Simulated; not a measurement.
# SnO: one change and its effect

System: SnO (P4/nmm, 4 atoms in the cell).
Method of the first run: DFT, LDA, plane waves, PAW, no spin polarisation.

The structure derives from an entry of the Crystallography Open Database. The geometry comes from this level: r2scan-rvv10. Text and figures count atoms from 1; the logs count them from 0 in places.

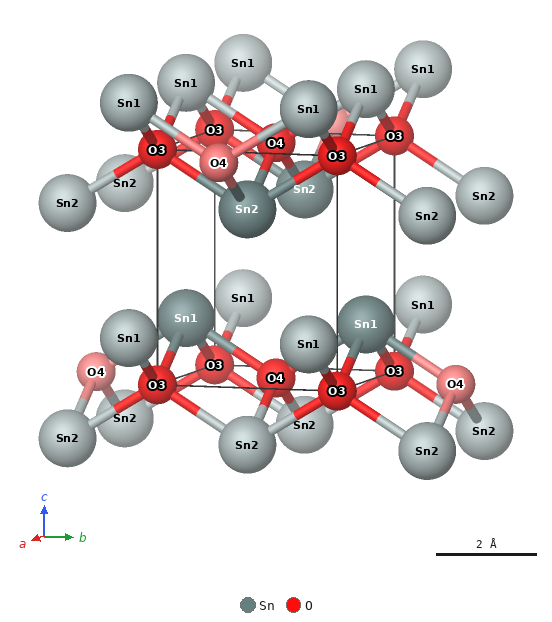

Figure 1. The structure as given in the input (ball-and-stick view of the cell of the calculation, seen slightly off an axis; neighbours outside the cell are drawn fainter; atoms are numbered from 1 in the order of the input). Near neighbours in the crystal (not all of them lie inside the picture): Sn has 4 O at 2.22 Å; O has 4 Sn at 2.22 Å.

## Input file, the first run
```yaml
crystal:
  lattice:
    - [3.7926488455, 0.0, 0.0]
    - [0.0, 3.7926488455, 0.0]
    - [0.0, 0.0, 4.7582138958]
  atoms:
    - { symbol: Sn, position: [0.5, 0.0, 0.2410340807] }
    - { symbol: Sn, position: [0.0, 0.5, 0.7589659193] }
    - { symbol: O, position: [0.0, 0.0, 0.0] }
    - { symbol: O, position: [0.5, 0.5, 0.0] }
kpoints:
  mp_grid: { grid: [6, 6, 6] }
  band_path:
    path:
      - [0.0, 0.0, 0.0]
      - [0.0, 0.5, 0.0]
      - [0.5, 0.5, 0.0]
      - [0.0, 0.0, 0.5]
      - [0.0, 0.5, 0.5]
      - [0.5, 0.5, 0.5]
      - [0.05, 0.05, 0.0]
    npoints: 1
hamiltonian:
  xc: lda
scf:
  occupations: { method: fermi_dirac, width: 0.02 }
  n_extra_bands: 5
output:
  forces: true
  stress: true
  eigenvalues: true
```

Launched with:
```bash
dft run input.yaml --threads 2 --pin off --max-ram 2211MiB --backend cpu --events-out ev --progress --plain --runs-dir out
```

Hardware: 2 threads of an x86-64 CPU, shared host.

## Output, shortened to warnings, some set-up lines, iterations and results (the first run)
```
Basis set: ecut = 420 eV, 1335 PW (Γ)
Symmetry: 16 space group operations
k-points: 40 of 216
Initial density: superposition of atomic densities (neutral atoms: chi_scale 0, normalization atom), corrected by the library's trained network
[...]
SCF iter   1: F=—  HF=-12869.846410 eV  |F-HF|=—  |Δ(HF+E_count)|=         —  Δρ=1.52e-2  dr2=1.30e-1  ethr=1.77e-3  ⟨swp⟩=6.4  Hψ=4611  notcnv=0
SCF iter   2: F=—  HF=-12869.817105 eV  |F-HF|=—  |Δ(HF+E_count)|=   2.93e-2  Δρ=5.96e-3  dr2=1.91e-2  ethr=3.26e-4  ⟨swp⟩=2.0  Hψ=1809  notcnv=0  defer=37
SCF iter   3: F=—  HF=-12869.812765 eV  |F-HF|=—  |Δ(HF+E_count)|=   4.34e-3  Δρ=2.08e-3  dr2=2.16e-3  ethr=4.78e-5  ⟨swp⟩=2.0  Hψ=1422  notcnv=0  defer=38
SCF iter   4: F=—  HF=-12869.812053 eV  |F-HF|=—  |Δ(HF+E_count)|=   7.12e-4  Δρ=4.19e-4  dr2=1.10e-4  ethr=5.40e-6  ⟨swp⟩=3.0  Hψ=1881  notcnv=0  defer=38
SCF iter   5: F=—  HF=-12869.812032 eV  |F-HF|=—  |Δ(HF+E_count)|=   2.17e-5  Δρ=7.54e-5  dr2=4.82e-6  ethr=2.76e-7  ⟨swp⟩=2.4  Hψ=1596  notcnv=0  defer=38
SCF iter   6: F=—  HF=-12869.812030 eV  |F-HF|=—  |Δ(HF+E_count)|=   1.79e-6  Δρ=1.33e-5  dr2=1.81e-7  ethr=1.20e-8  ⟨swp⟩=1.1  Hψ=966  notcnv=0  defer=38
SCF iter   7: F=-12869.812030 eV  HF=-12869.812030 eV  |F-HF|=9.28e-10  |Δ(HF+E_count)|=   2.81e-8  Δρ=1.92e-6  dr2=4.03e-9  ethr=2.50e-10  ⟨swp⟩=9.4  Hψ=4203  notcnv=0
SCF 1 converged in 7 iterations: F = -12869.812030 eV  dr2 = 4.03e-9
NSCF: frozen V_eff on 7 k-points
SCF converged after 7 iterations
Free energy (F): -12869.812030 eV
Harris-Foulkes:  -12869.812030 eV  (|F-HF|=9.28e-10)
Internal energy: -12869.811540 eV  (E = F + TS)
E sigma→0 (E₀):  -12869.811785 eV
Entropy (-TS):   -0.000490 eV (-0.122 meV/atom)
Fermi energy:    9.900890 eV
--- Per-component energies (eV) ---
  E_band       = -184.029058
  E_kinetic    = 724.744934
  E_local      = -2607.680986  (includes V_loc(G=0)·N_el)
  E_nonlocal   = 44.730129
  E_hartree    = 1411.083280
  E_xc         = -903.273085
  E_vxc        = -384.003642  (∫ρ·V_xc dr)
  E_paw        = -8284.279310  (= ΣΔE_a)
  E_vpaw       = -783.993455  (= ΣTr[D̂ρ^β])
  E_aug_tail   = 0.004917  (compensation charges beyond the density's cutoff)
  E_ewald      = -3256.185060
  E_core_change = 1.043639  (= ΣΔE_core)
  E_smearing   = -0.000490  (= −TS)
  E_closure    = -0.000000  (closes the sum)
  Σ components = -12869.812030   (vs F -12869.812030, Δ=0.00e0)
--- Forces (eV/Å), atoms counted from 1 ---
  atom   1  Sn     0.00000000     0.00000000    -0.12240324
  atom   2  Sn     0.00000000     0.00000000     0.12240324
  atom   3  O      0.00000000     0.00000000    -0.00000000
  atom   4  O      0.00000000     0.00000000    -0.00000000
  max |Σ_I F_I| component: 1.11e-16 eV/Å
--- Stress (GPa, compression-positive) ---
       -1.979395       0.000000       0.000000
        0.000000      -1.979395       0.000000
        0.000000       0.000000      -1.613392
  P = ⅓ Tr σ = -1.8574 GPa (-18.574 kbar)
```

The second run used a changed input.

## The two runs side by side

| quantity | the first run | the second run |
| --- | --- | --- |
| outcome | converged | converged |
| free energy per atom (eV) | −3217.4530 | −3303.6699 |
| pressure (GPa) | −1.86 | 1.19 |
| largest force (eV/Å) | 0.122 | 0.026 |
| SCF iterations | 7 | 7 |
| irreducible k-points | 40 | 40 |
| plane waves at Γ | 1335 | 1713 |
| wall time (shared host) | 1.9 s | 4.2 s |

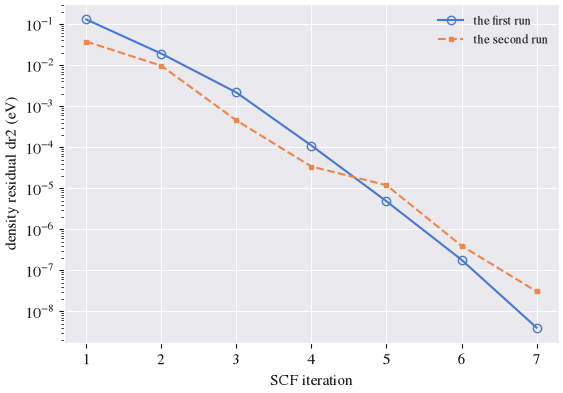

Figure 2. Convergence of the two runs: density residual dr2 against the SCF iteration. The first run takes 7 iterations in all, and the second run takes 7.

Which change of the input explains these differences?

The change (lines with − go, lines with + come):
```diff
-  xc: lda
+  xc: r2scan
```

The total energies belong to different methods, so their difference says nothing on which is more stable or more accurate. The pressure goes from −1.86 to 1.19 GPa. The largest force goes from 0.122 to 0.026 eV/Å. The functional changes from LDA to r2SCAN. The number of SCF iterations is the same. The default cutoff goes from 420 to 500 eV with the change. The plane waves at Γ go from 1335 to 1713.

## Output, shortened to warnings, some set-up lines, iterations and results (the second run)
```
Basis set: ecut = 500 eV, 1713 PW (Γ), exchange–correlation on 120×120×144 points (64 copies of the dense FFT grid, shifted against one another)
Symmetry: 16 space group operations
k-points: 40 of 216
Initial density: superposition of atomic densities (neutral atoms: chi_scale 0, normalization atom), corrected by the library's trained network
[...]
SCF iter   1: F=—  HF=-13214.595698 eV  |F-HF|=—  |Δ(HF+E_count)|=         —  Δρ=8.09e-3  dr2=3.77e-2  dr2_τ=1.16e-1  ethr=1.77e-3  ⟨swp⟩=6.5  Hψ=4735  notcnv=0
SCF iter   2: F=—  HF=-13214.678939 eV  |F-HF|=—  |Δ(HF+E_count)|=   8.32e-2  Δρ=4.91e-3  dr2=9.67e-3  dr2_τ=7.03e-4  ethr=9.43e-5  ⟨swp⟩=2.6  Hψ=1954  notcnv=0  defer=38
SCF iter   3: F=—  HF=-13214.679588 eV  |F-HF|=—  |Δ(HF+E_count)|=   6.48e-4  Δρ=9.26e-4  dr2=4.51e-4  dr2_τ=7.16e-5  ethr=2.42e-5  ⟨swp⟩=3.0  Hψ=1887  notcnv=0  defer=38
SCF iter   4: F=—  HF=-13214.679725 eV  |F-HF|=—  |Δ(HF+E_count)|=   1.37e-4  Δρ=2.28e-4  dr2=3.38e-5  dr2_τ=2.40e-6  ethr=1.13e-6  ⟨swp⟩=2.2  Hψ=1406  notcnv=0  defer=38
SCF iter   5: F=—  HF=-13214.679736 eV  |F-HF|=—  |Δ(HF+E_count)|=   1.10e-5  Δρ=1.28e-4  dr2=1.19e-5  dr2_τ=7.59e-7  ethr=8.44e-8  ⟨swp⟩=2.0  Hψ=1303  notcnv=0  defer=38
SCF iter   6: F=—  HF=-13214.679735 eV  |F-HF|=—  |Δ(HF+E_count)|=   8.89e-7  Δρ=2.27e-5  dr2=3.97e-7  dr2_τ=1.65e-8  ethr=2.97e-8  ⟨swp⟩=2.0  Hψ=1276  notcnv=0  defer=38
SCF iter   7: F=-13214.679735 eV  HF=-13214.679735 eV  |F-HF|=1.53e-8  |Δ(HF+E_count)|=   6.85e-8  Δρ=6.57e-6  dr2=3.07e-8  dr2_τ=1.15e-9  ethr=2.50e-10  ⟨swp⟩=9.9  Hψ=4763  …
SCF 1 converged in 7 iterations: F = -13214.679735 eV  dr2 = 3.07e-8
NSCF: frozen V_eff on 7 k-points
SCF converged after 7 iterations
Free energy (F): -13214.679735 eV
Harris-Foulkes:  -13214.679735 eV  (|F-HF|=1.53e-8)
Internal energy: -13214.679395 eV  (E = F + TS)
E sigma→0 (E₀):  -13214.679565 eV
Entropy (-TS):   -0.000340 eV (-0.085 meV/atom)
Fermi energy:    10.374656 eV
--- Per-component energies (eV) ---
  E_band       = -201.169745
  E_kinetic    = 727.007903
  E_local      = -2599.812867  (includes V_loc(G=0)·N_el)
  E_nonlocal   = 30.150950
  E_hartree    = 1419.122026
  E_xc         = -896.826535
  E_vxc        = -420.325665  (∫ρ·V_xc dr)
  E_paw        = -8639.544636  (= ΣΔE_a)
  E_vpaw       = -802.767445  (= ΣTr[D̂ρ^β])
  E_aug_tail   = 0.002067  (compensation charges beyond the density's cutoff)
  E_vtau       = 26.332020  (kinetic-family band-sum trace: ∫τ·v_τ [+ j·A + Jᵃ·Aᵃ] dr)
  E_ewald      = -3256.185060
  E_core_change = 1.406758  (= ΣΔE_core)
  E_smearing   = -0.000340  (= −TS)
  E_closure    = -0.000000  (closes the sum)
  Σ components = -13214.679735   (vs F -13214.679735, Δ=0.00e0)
--- Forces (eV/Å), atoms counted from 1 ---
  atom   1  Sn     0.00000000     0.00000000    -0.02598722
  atom   2  Sn     0.00000000     0.00000000     0.02598722
  atom   3  O      0.00000000     0.00000000     0.00000000
  atom   4  O      0.00000000     0.00000000    -0.00000000
  max |Σ_I F_I| component: 1.67e-16 eV/Å
--- Stress (GPa, compression-positive) ---
        1.179879       0.000000       0.000000
        0.000000       1.179879       0.000000
        0.000000       0.000000       1.216430
  P = ⅓ Tr σ = 1.1921 GPa (11.921 kbar)
```
